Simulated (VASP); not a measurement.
System: rocksalt AgBr, space group Fm-3m, 2 atoms in the primitive cell.

```cif
data_structure
_symmetry_space_group_name_H-M 'P 1'
_symmetry_Int_Tables_number 1
_cell_length_a 4.1305
_cell_length_b 4.1305
_cell_length_c 4.1305
_cell_angle_alpha 60.000
_cell_angle_beta 60.000
_cell_angle_gamma 60.000
_cell_volume 49.83
loop_
_atom_site_label
_atom_site_type_symbol
_atom_site_fract_x
_atom_site_fract_y
_atom_site_fract_z
_atom_site_occupancy
Ag1 Ag 0.00000 0.00000 0.00000 1
Br1 Br 0.50000 0.50000 0.50000 1
```

VASP; PBE, VASP PAW PBE potentials, release 64 (Ag, Br), no spin polarisation, no spin-orbit coupling, 8×8×8 k mesh, 520 eV cutoff.

What will the band structure and density of states look like? The path is Γ–X–W–K–Γ–L–U–W–L–K|U–X.

A semiconductor. The gap along this path is 0.69 eV and indirect, from the valence-band top at L to the conduction-band bottom at Γ; the smallest direct gap is 2.44 eV, at Γ. Two bands meet at the valence-band top at L: it is doubly degenerate (spin aside). The direct gaps are 4.09 eV at K, 2.44 eV at Γ and 3.87 eV at X.

Spin-orbit coupling is left out, which matters for Br. LDA, GGA and most meta-GGA functionals understate gaps. The cell was derived from a database entry in an earlier step, so it needn't be the measured one.

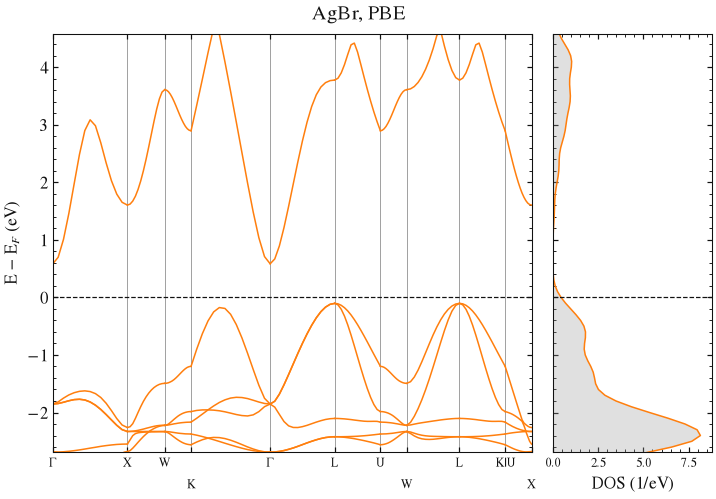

Band structure and density of states. Energies are counted from the Fermi level. The DOS curve is built from the levels of the k mesh with Gaussians 0.55 eV wide, which also blur the band edges; ripples of that width can come from the mesh.

Time and hardware: the PBE band structure behind this (2 atoms in its input) took 26 s of wall time on one MPI rank of Intel Xeon Platinum 8488C (Sapphire Rapids). Launch command: `mpirun -np 1 vasp_std > vasp.out`. The host was shared with other jobs.
